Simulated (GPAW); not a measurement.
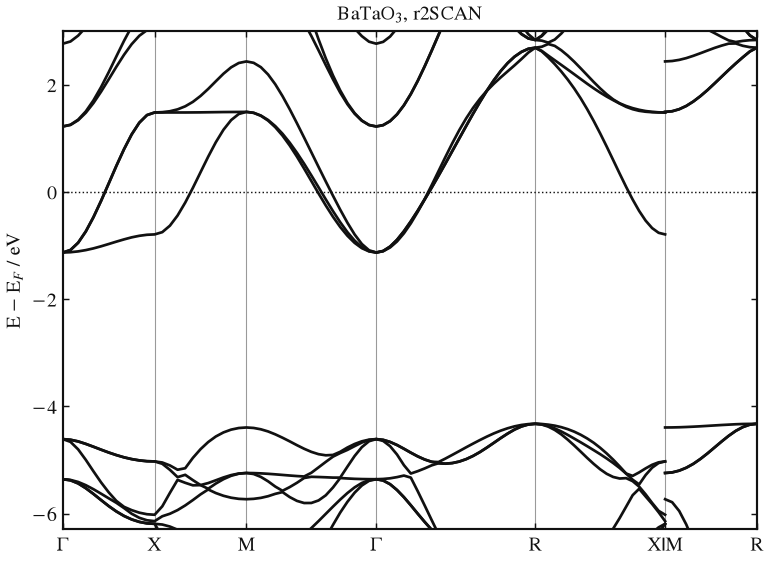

Band structure. Energies are counted from the Fermi level.

The material is cubic perovskite-type BaTaO3, space group Pm-3m (No. 221), 5 atoms in the cell; cubic a = 4.131 Å.

Computed with GPAW 26.7.0: r2SCAN, GPAW PAW data sets (gpaw-data 1.2.1), no spin polarisation, no spin-orbit coupling, 5×5×5 k mesh, 800 eV cutoff, Fermi-Dirac smearing of 0.05 eV.

Q: Metal, semiconductor or insulator?

A: A metal: 3 bands cross the Fermi level along this path.

Q: On which lines of the path do bands cross the Fermi level?

A: Bands cross the Fermi level on Γ–X, X–M, M–Γ, Γ–R and R–X, and not on M–R.

The PAW data sets were made with another functional. An odd number of electrons without spin polarisation forces a metal. Spin-orbit coupling is left out, which matters for Ta. The k mesh is thin for a metal, so its Fermi level is uncertain. The cell is at −4 GPa in this functional. The cell comes from a database of computed structures, and whether it is the stable form of this composition wasn't checked.

The r2SCAN band structure behind this (5 atoms in its input) took 10 min on one thread of Arm Neoverse V1. The host was shared, so the time is rough.
